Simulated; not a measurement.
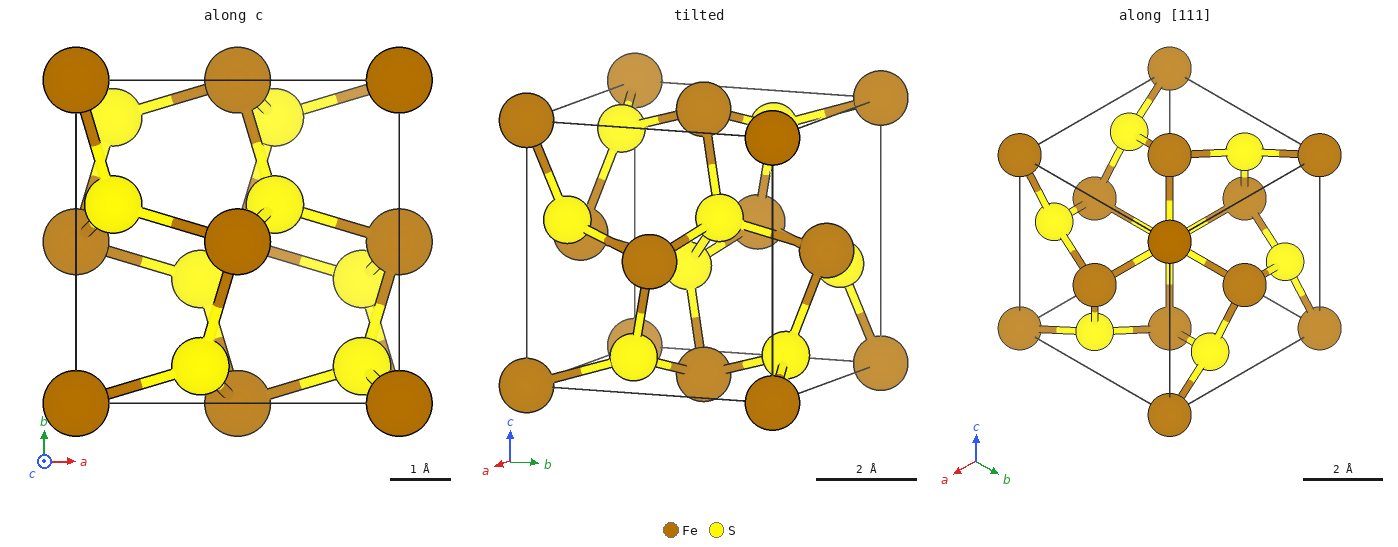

The crystal in a ball-and-stick representation, seen along the c axis, slightly off an axis and along [111]. The lines enclose the conventional unit cell; boundary atoms appear with their images.

Sticks mark Fe–S up to 2.85 Å, S–S up to 2.44 Å (cut-off distances).

### Count the atoms and give the formula.

FeS2. The cell holds 4 Fe, 8 S, counting shared atoms by their share.

### Which known structure type is this?

Pyrite.

### What are the neighbours of S?

Each S has three Fe and one S in a distorted tetrahedral arrangement (about 2.3 Å to Fe, 2.2 Å to S).

### Describe the bonded network.

The bonds build a three-dimensional framework.

The model was built from a measured structure from the Crystallography Open Database. Earlier steps of the study may have refined or changed the cell and positions. It was run through an electronic-structure code as a DFT input.

Run time: the run behind this (12 atoms in its input) took 36 s of wall time on 4 threads of Arm Neoverse V1, with a peak memory of 1.1 GiB. The host was shared with other jobs. The program was a development build.
